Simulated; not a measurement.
System: TlNiF$_{3}$.

Space group Pm-3m; the calculation finds a residual pressure of about 6 GPa at this fixed cell; spin-polarised. Net moment 2.0 μB in the 5-atom cell of the calculation; other magnetic orders weren't tried. Effective Hubbard U: 6.2 eV on Ni d. Spin-orbit coupling, left out here, splits and shifts the levels of such heavy elements, by tenths of an eV up to several eV. The cell comes from a database of computed structures, not from a measurement.

```xyz
5
Lattice="4.0874 0.0000 0.0000 0.0000 4.0874 0.0000 0.0000 0.0000 4.0874" Properties=species:S:1:pos:R:3 pbc="T T T"
Tl    2.0437    2.0437    2.0437
Ni    0.0000    0.0000    0.0000
F     2.0437    0.0000    0.0000
F     0.0000    2.0437    0.0000
F     0.0000    0.0000    2.0437
```

Level of theory: DFT PBE+U, scalar-relativistic, plane waves, PAW.

### Which states lie at the band edges, or at the Fermi level if it is a metal?

It is gapped, with a Kohn–Sham gap of 3.3 eV on the k-point mesh.
- The top of the valence band: Tl 6s (55 %) and F 2p (45 %) by Löwdin projection on a minimal orbital set; in space Tl about 50 %, F about 50 % and Ni little.
- The bottom of the conduction band: Ni 3d (90 %) by Löwdin projection on a minimal orbital set; in space Ni about 85 %, F about 10 % and Tl little.

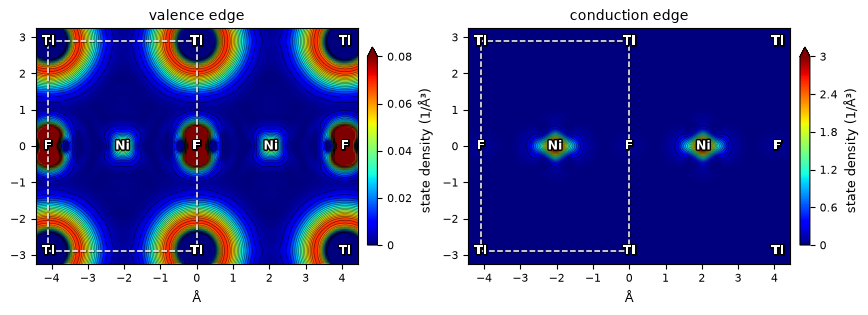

Computed densities of these states (windows −0.6 to 0.0 eV and +3.3 to +3.9 eV about the valence-band maximum) on the (110) plane of the conventional cell.

Core electrons are frozen (PAW), so the fields are smoothed inside the atomic spheres.

Run time: 13 s on 2 threads of Arm Neoverse N1 (shared host), peak memory 0.66 GiB.
